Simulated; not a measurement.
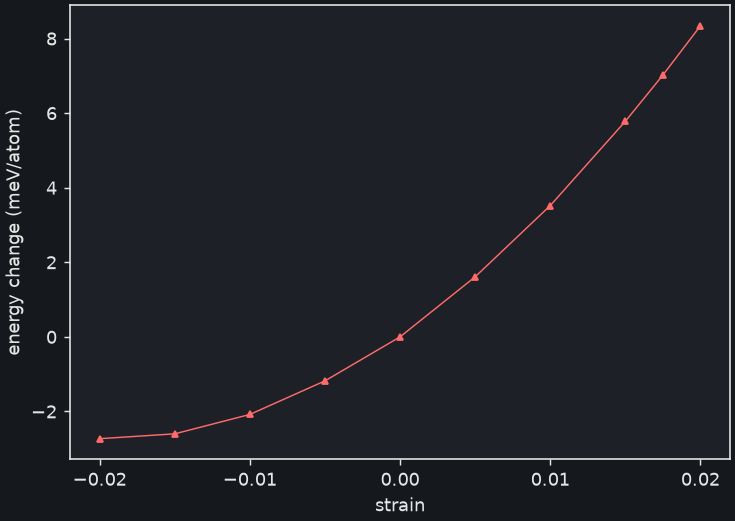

The picture above shows the energy change against strain for Ag, space group Fm-3m (No. 225).

The given structure:
```xyz
1
Lattice="0.0000 2.0431 2.0431 2.0431 0.0000 2.0431 2.0431 2.0431 0.0000" Properties=species:S:1:pos:R:3 pbc="T T T"
Ag    0.0000    0.0000    0.0000
```

Computed with an electronic-structure code: homogeneous strain of a crystal along one Voigt pattern with engineering shear, fractional coordinates fixed, by plane-wave density functional theory with PAW datasets, free energies less that of the undisturbed cell, pressure positive in compression; scalar-relativistic. Level: PBEsol, no spin polarisation.

- wave cutoff: 350 eV
- k mesh: 20×20×20
- occupations: Gaussian
- smearing width: 0.15 eV
- k shift: (0, 0, 0) (mesh steps)
- start: as given
- strain pattern: (0, 1, 0, 0, 0, 0) (xx yy zz yz xz xy with engineering shear)

From this curve and the settings, what does the calculation give for the tensile stress summed over the strain pattern and pressure at the same points?

The tensile stress summed over the strain pattern rises from −0.099 GPa at strain −0.0200 to 5.095 GPa at 0.0200. The pressure falls from −0.415 GPa at strain −0.0200 to −4.575 GPa at 0.0200.

```csv
strain,tensile stress summed over the strain pattern (GPa),pressure (GPa)
-0.0200,-0.099,-0.415
-0.0150,0.619,-1.005
-0.0100,1.317,-1.576
-0.0050,1.997,-2.126
0.0000,2.652,-2.652
0.0050,3.291,-3.161
0.0100,3.910,-3.650
0.0150,4.512,-4.122
0.0175,4.806,-4.351
0.0200,5.095,-4.575
```

Keep in mind: cutoff under the advised one; reference crystal is not relaxed.

Cost: 10 of the runs behind this (PBEsol single point) took 6.3 to 15 s of wall time each (median 14 s), on one thread of AMD EPYC (Zen 3). Launch command: `dft run input.yaml --threads 1 --pin off --max-ram 2560MiB --backend cpu --events-out ev --progress --plain --runs-dir out`. The hosts were shared, so the times are rough. The program was a development build.
